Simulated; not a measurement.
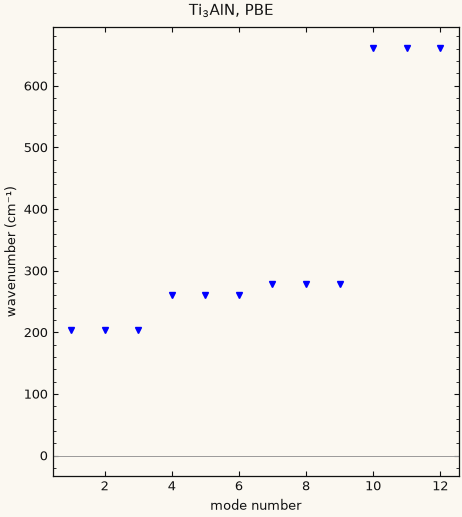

The plot gives the computed zone-centre optical phonon frequencies (the three acoustic modes are left out) for Ti₃AlN, space group Pm-3m (No. 221).

Cell as given: a = 4.090 Å, b = 4.090 Å, c = 4.090 Å, α = 90.00°, β = 90.00°, γ = 90.00°; 5 atoms.

Method: harmonic phonon frequencies at the zone centre with atoms at rest in the given cell, without the long-range term of polar modes, the three translations left out, imaginary frequencies are negative; plane waves with PAW datasets, Γ-centred k mesh. Level: PBE, no spin polarisation.

```json
{"setting": "wave cutoff", "value": "420 eV"}
{"setting": "k mesh", "value": "10×10×10"}
{"setting": "occupations", "value": "Fermi–Dirac"}
{"setting": "smearing width", "value": "0.15 eV"}
{"setting": "pressure", "value": "5 GPa"}
{"setting": "phonon method", "value": "linear response"}
```

This calculation gives: highest mode 661.6 cm⁻¹ and lowest optical mode 203.2 cm⁻¹.

Now the cell is expanded by 5.1 % in volume, to 14.38 Å³/atom. How do these quantities change?

The highest mode falls from 661.6 to 604.2 cm⁻¹ (−8.7 %) and the lowest optical mode falls from 203.2 to 192.4 cm⁻¹ (−5.3 %). The shift of the highest mode amounts to a Grüneisen parameter of 1.84.

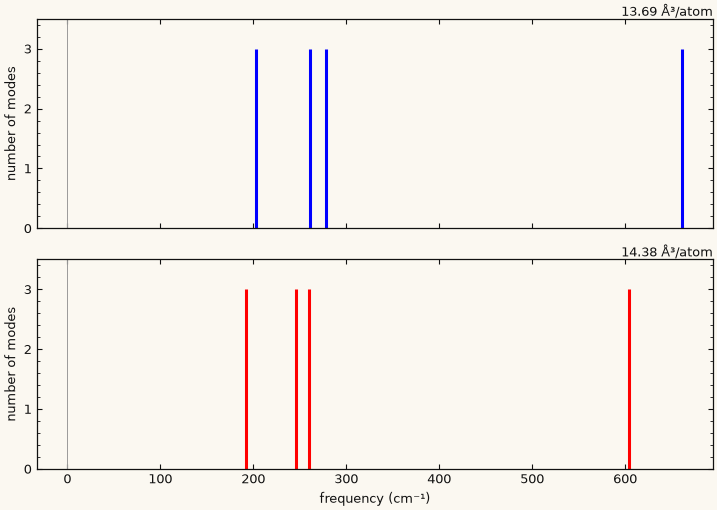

The two results together.

For both, limits of the calculation: metal sensitive to the k mesh.

Of two timed runs behind this (PBE phonon), the shorter took 54 s of wall time and the longer 57 s, on 2 threads of Intel Xeon 6975P-C (Granite Rapids). Launch command: `dft run input.yaml --threads 2 --pin off --max-ram 7168MiB --backend cpu --events-out ev --progress --plain --runs-dir out`. The hosts were shared, and the program was a development build.
